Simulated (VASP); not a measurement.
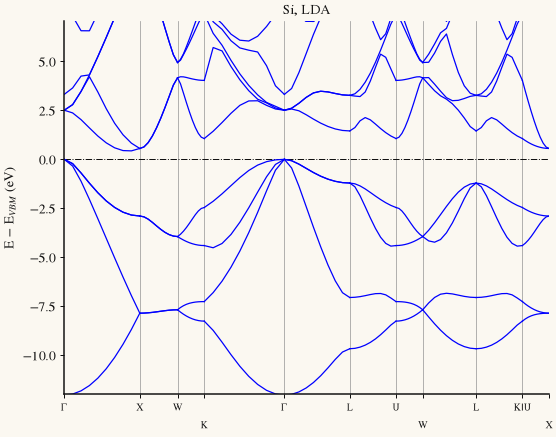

Band structure. Energies are counted from the top of the valence band.

Q: Which Bravais lattice do the labels of the path belong to?

A: A face-centred cubic lattice: the path Γ–X–W–K–Γ–L–U–W–L–K|U–X runs through the special points of its Brillouin zone.

Calculation on diamond-type Si, space group Fd-3m (No. 227), 2 atoms in the primitive cell; cubic a = 5.413 Å.

Computed with VASP 6.6.1: LDA, VASP PAW LDA potentials, release 64 (Si), no spin polarisation, no spin-orbit coupling, 4×4×4 k mesh, 300 eV cutoff, Gaussian smearing of 0.02 eV.

Q: Metal, semiconductor or insulator, and what is the gap?

A: A semiconductor. The gap along this path is 0.43 eV and indirect, from the valence-band top at Γ to the conduction-band bottom between Γ and X; the smallest direct gap is 2.51 eV, at Γ.

Q: How much do the top valence band and the lowest conduction band disperse along the path?

A: The top valence band spans 3.9 eV and the lowest conduction band 3.7 eV.

Q: What are the direct gaps at U, W and L?

A: The direct gaps are 3.52 eV at U, 8.11 eV at W and 2.66 eV at L.

Q: How many bands meet at the valence-band top?

A: Three bands meet at the valence-band top at Γ: it is triply degenerate (spin aside).

The k mesh is coarse (spacing up to 0.50 Å⁻¹), so the values aren't converged. LDA, GGA and most meta-GGA functionals understate gaps. The cell was derived from a database entry in an earlier step, so it needn't be the measured one.

Run time: the LDA band structure behind this (2 atoms in its input) took 10 s of wall time on one MPI rank of AMD EPYC 7R13 (Zen 3). Command: `mpirun -np 1 vasp_std > vasp.out`. The host was shared, so the time is rough.
